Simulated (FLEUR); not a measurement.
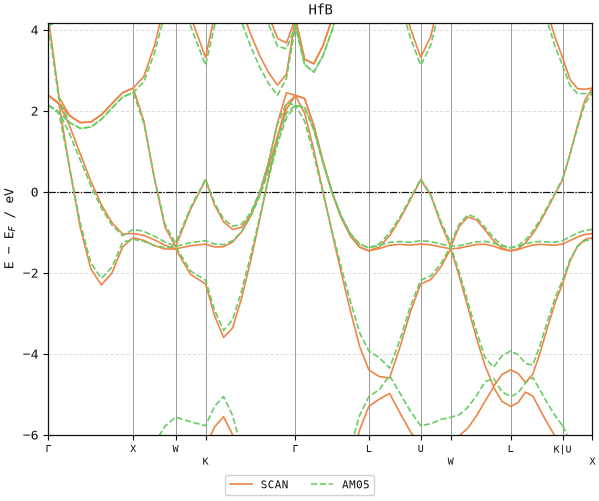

Band structures of rocksalt HfB, space group Fm-3m (No. 225), 2 atoms in the primitive cell (cubic a = 4.620 Å), by two methods on the same cell. Each is counted from its own Fermi level.

Q: What changes from one method to the other?

A: Both give a metal. Levels within 1 eV of the Fermi level in either run differ by 0.05 eV on average and by 0.15 eV at most (between Γ and X). Filled levels 1 to 5 eV under it lie 0.12 eV higher on average in AM05 than in SCAN.

Settings. SCAN: all-electron, no spin polarisation, no spin-orbit coupling, 10×10×10 k mesh, Fermi-Dirac smearing of 0.05 eV (FLEUR). AM05: all-electron, no spin polarisation, no spin-orbit coupling, 10×10×10 k mesh, Fermi-Dirac smearing of 0.05 eV (FLEUR MaX-R8.1 (later development tree)).

Bands are joined in order of energy. Spin-orbit coupling is left out, which matters for Hf. SCAN: the meta-GGA is that of a development version, with a GGA for the radial functions and cores and without core tails.

Wall time of the runs with 2 atoms in the input: AM05 band structure, 35 s on one thread of Arm Neoverse V2; SCAN band structure, 85 s on one thread of Arm Neoverse N1. Launch command: `inpgen -f crystal.txt -profile fastHighL; fleur_MPI; fleur_MPI (bands)`. Each time covers all that its run computed. The hosts were shared, so the times are rough.
